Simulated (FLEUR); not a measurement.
## NiO2: 5 runs along one coordinate

System: NiO2 (3 atoms in the cell).
Method: Kohn-Sham DFT of a periodic cell, BH, DFT+U, all-electron, spin-polarised (FLEUR MaX-R8.1 (later development tree)).

The 5 runs differ only in the geometry, by an even scaling of the cell at fixed fractional positions. The structure derives from a Materials Project entry.

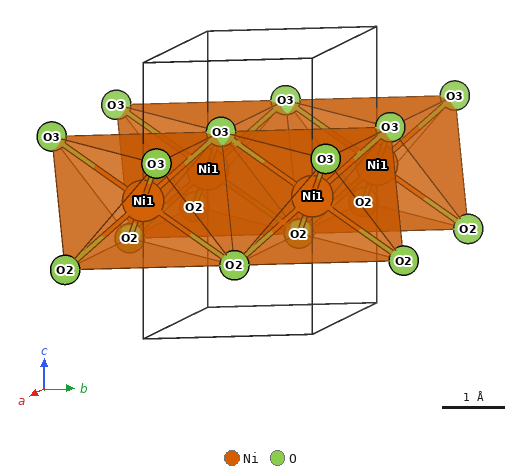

Figure 1. The structure of run 3 (polyhedral view of the cell of the calculation, seen slightly off an axis; polyhedra are completed across the faces of the cell; atoms are numbered from 1 in the order of the input).

### Input of run 3
```
<?xml version="1.0" encoding="UTF-8" standalone="no"?>
<fleurInput fleurInputVersion="0.39">
   <comment>
      NiO2                                                                                                
   </comment>
   <calculationSetup>
      <cutoffs Kmax="5.07" Gmax="15.7" GmaxXC="15.7" numbands="0"/>
      <scfLoop itmax="100" minDistance="0.0002" maxIterBroyd="50" imix="Anderson" alpha="0.05" precondParam="0.0" spinf="2.0" sdNocoIR="T"/>
      <coreElectrons ctail="T" frcor="F" kcrel="0" coretail_lmax="0"/>
      <xcFunctional name="bh" relativisticCorrections="F"/>
      <magnetism jspins="2"/>
      <soc l_soc="F" theta="0.0" phi="0.0" spav="F"/>
      <expertModes spex="0" secvar="F"/>
      <geometryOptimization l_f="F" forcealpha="1.0" forcemix="BFGS" epsdisp="0.00001" epsforce="0.00001"/>
      <ldaU l_linMix="F" mixParam="0.05" spinf="1.0"/>
   </calculationSetup>
   <cell>
      <bzIntegration valenceElectrons="30.0" mode="hist" fermiSmearingEnergy="0.00073499">
         <kPointListSelection listName="default-1"/>
         <!-- k-points included here -->
         <xi:include xmlns:xi="http://www.w3.org/2001/XInclude" href="kpts.xml"> </xi:include>
      </bzIntegration>
      <!-- symmetry operations included here -->
      <xi:include xmlns:xi="http://www.w3.org/2001/XInclude" href="sym.xml"> </xi:include>
      <bulkLattice scale="1.0000000000">
         <bravaisMatrix>
            <row-1>    5.2889312073472103     0.0000000000000000     0.0000000000000000</row-1>
            <row-2>   -2.6444656036736052     4.5803487845421227     0.0000000000000000</row-2>
            <row-3>    0.0000000000000000     0.0000000000000000     8.7272711386348156</row-3>
         </bravaisMatrix>
      </bulkLattice>
   </cell>
   <atomSpecies>
      <species name="Nickel (Ni1.000" element="Ni" atomicNumber="28">
         <mtSphere radius="1.8" gridPoints="615" logIncrement="0.02"/>
         <atomicCutoffs lmax="8" lnonsphr="6"/>
         <electronConfig flipSpins="F">
            <coreConfig>(1s1/2) (2s1/2) (2p1/2) (2p3/2)</coreConfig>
            <valenceConfig>(3s1/2) (3p1/2) (3p3/2) (4s1/2) (3d3/2) (3d5/2)</valenceConfig>
            <stateOccupation state="(3d3/2)" spinUp="1.6" spinDown="1.6"/>
            <stateOccupation state="(3d5/2)" spinUp="2.9" spinDown="1.9"/>
         </electronConfig>
         <energyParameters s="4" p="4" d="3" f="4"/>
         <ldaU l="2" U="5" J="0.5" l_amf="F"/>
         <lo type="SCLO" l="0" n="3" eDeriv="0"/>
         <lo type="SCLO" l="1" n="3" eDeriv="0"/>
         <lo type="SCLO" l="1" n="3" eDeriv="1"/>
         <lo type="SCLO" l="3" n="4" eDeriv="2"/>
      </species>
      <species name="Oxygen (O)" element="O" atomicNumber="8">
         <mtSphere radius="1.38" gridPoints="471" logIncrement="0.022"/>
         <atomicCutoffs lmax="8" lnonsphr="6"/>
         <electronConfig flipSpins="F">
            <coreConfig>(1s1/2)</coreConfig>
            <valenceConfig>(2s1/2) (2p1/2) (2p3/2)</valenceConfig>
            <stateOccupation state="(2p1/2)" spinUp="0.666667" spinDown="0.666667"/>
            <stateOccupation state="(2p3/2)" spinUp="1.333333" spinDown="1.333333"/>
         </electronConfig>
         <energyParameters s="2" p="2" d="3" f="4"/>
         <lo type="SCLO" l="0" n="2" eDeriv="2"/>
         <lo type="SCLO" l="1" n="2" eDeriv="2"/>
         <lo type="SCLO" l="2" n="3" eDeriv="2"/>
      </species>
   </atomSpecies>
   <atomGroups>
      <atomGroup species="Nickel (Ni1.000">
         <relPos label="                   1">.0000000000 .0000000000 1.000/2.000</relPos>
         <force calculate="T" relaxXYZ="TTT"/>
      </atomGroup>
      <atomGroup species="Oxygen (O)">
         <relPos label="                   2">1.000/3.000 -1.000/3.000 .2939610000</relPos>
         <relPos label="                   3">-1.000/3.000 1.000/3.000 -.2939610000</relPos>
         <force calculate="T" relaxXYZ="TTT"/>
      </atomGroup>
   </atomGroups>
   <output dos="F" band="F" slice="F">
      <checks vchk="F" cdinf="F"/>
      <bandDOS minEnergy="-.5*Htr" maxEnergy="0.5*Htr" sigma="0.015" storeEVData="T"/>
      <vacuumDOS vacdos="F" integ="F" star="F" nstars="0" locx1="0.0" locy1="0.0" locx2="0.0" locy2="0.0" nstm="0" tworkf="0.0"/>
      <unfoldingBand unfoldBand="F" supercellX="1" supercellY="1" supercellZ="1"/>
      <plotting iplot="0" polar="F">
         <plot TwoD="T" vec1="  1.0  0.0  0.0" vec2="  0.0  1.0  0.0" vec3="  0.0  0.0  1.0" zero="  0.0  0.0  0.0" file="plot"/>
      </plotting>
      <chargeDensitySlicing numkpt="0" minEigenval="0.0" maxEigenval="0.0" nnne="0" pallst="F"/>
      <specialOutput eonly="F"/>
      <moessbauerParams electricFieldGradient="T" isomerShift="T" coreHyperfine="T" valenceHyperfine="T"/>
      <magneticCircularDichroism mcd="F" energyLo="-10.0" energyUp="0.0"/>
   </output>
  <!-- We include the file relax.xml here to enable relaxations (see documentation) -->
  <xi:include xmlns:xi="http://www.w3.org/2001/XInclude" href="relax.xml"> <xi:fallback/> </xi:include>
</fleurInput>
```

Command:
```bash
inpgen -f crystal.txt -profile fastHighL; fleur_MPI
```

Run 2 has the same physical settings and fractional positions; its lattice vectors (Å) are:
```
   2.760956    0.000000    0.000000
  -1.380478    2.391058    0.000000
   0.000000    0.000000    4.555856
```

### Results, with one run withheld

| run | volume per atom (Å³) | free energy per atom, from the lowest run given (meV) | gap on the mesh (eV) |
| --- | --- | --- | --- |
| 1 | 9.816 | 0.00 | 1.67 |
| 2 | 10.025 | ? | ? |
| 3 | 10.443 | 25.36 | 1.51 |
| 4 | 10.861 | 66.05 | 1.42 |
| 5 | 11.070 | 91.93 | 1.38 |

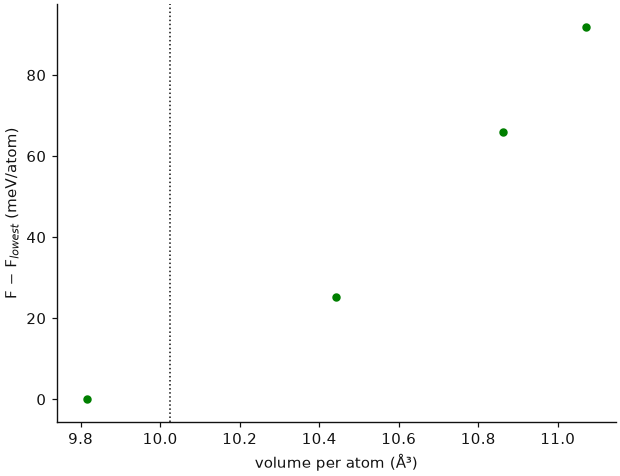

Figure 2. Free energy per atom of the runs given; the dotted line marks run 2.

What should run 2 give?

A quadratic polynomial in V^(−2/3) (the Birch–Murnaghan form), fitted to the 4 runs given, misses them by at most 0.08 meV per atom. With x = V^(−2/3) − 0.20817 Å⁻², it reads F = 32.355 − 6487.4 x + 3.2512e+05 x² (meV per atom). At run 2 it gives 3.04 meV per atom, and the run itself gives 3.02. The fit has no minimum inside this range. The gap on the mesh goes, without turning, from 1.67 eV in run 1 to 1.38 eV in run 5; run 2 has 1.62 eV. These are gaps of this functional on this mesh, which can miss the band edges; they aren't the measured gap.

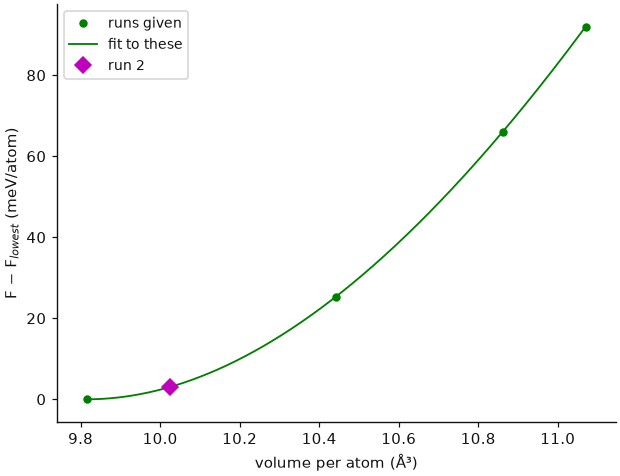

Figure 3. The fit and the withheld run.

### Output (run 2)
```
Welcome to FLEUR        (www.flapw.de)
      MaX-Release 8.1          (www.max-centre.eu)

 ========== k-point set info ==========
 Selected k-point list: default-1
 k-point list type: mesh
 9 x 9 x 5
 Number of k points: 50

 ------------Calculation Setup---------------------------
 Number of MPI-tasks      :            1
 Number of PE/node        :            1
 Number of OMP-threads    :            1
 Most efficient MPI parallelization for:
           1           2           5          10          25          50
 Additional eigenvalue parallelization possible
 Number of basis functions:          542
 Approximate size of matrices (H+S) per k-point:         0.004 GB
 --------------------------------------------------------
 no density matrix found ... skipping LDA+U
 Reset of history

 Iteration:     1   Distance:      50.71129252 me/bohr^3

 Iteration:     2   Distance:      46.98647107 me/bohr^3

 Iteration:     3   Distance:      39.45075665 me/bohr^3

 Iteration:     4   Distance:      29.03950958 me/bohr^3

 Iteration:     5   Distance:      21.65637481 me/bohr^3

 Iteration:     6   Distance:       6.06455693 me/bohr^3

 Iteration:     7   Distance:      11.25471255 me/bohr^3

 Iteration:     8   Distance:       3.59884419 me/bohr^3

 Iteration:     9   Distance:       2.48254261 me/bohr^3

 Iteration:    10   Distance:       0.91691446 me/bohr^3

 Iteration:    11   Distance:       0.70209956 me/bohr^3

 Iteration:    12   Distance:       1.29732582 me/bohr^3

 Iteration:    13   Distance:       0.31565448 me/bohr^3

 Iteration:    14   Distance:       0.24302224 me/bohr^3

 Iteration:    15   Distance:       0.08605789 me/bohr^3

 Iteration:    16   Distance:       0.04495580 me/bohr^3

 Iteration:    17   Distance:       0.05931767 me/bohr^3

 Iteration:    18   Distance:       0.02803089 me/bohr^3

 Iteration:    19   Distance:       0.03022618 me/bohr^3

 Iteration:    20   Distance:       0.01974061 me/bohr^3

 Iteration:    21   Distance:       0.00253518 me/bohr^3

 Iteration:    22   Distance:       0.00160913 me/bohr^3

 Iteration:    23   Distance:       0.00018763 me/bohr^3

 ********************************************************************
 Run finished successfully
 Stop message:
   all done
 ********************************************************************
```

Timing: 5 timed runs behind this (BH+U equation of state; inputs of 3 atoms) took 2.7 to 3.9 min of wall time each (median 3.3 min), on one thread of Arm Neoverse V1. The hosts were shared with other jobs, which can slow a run.
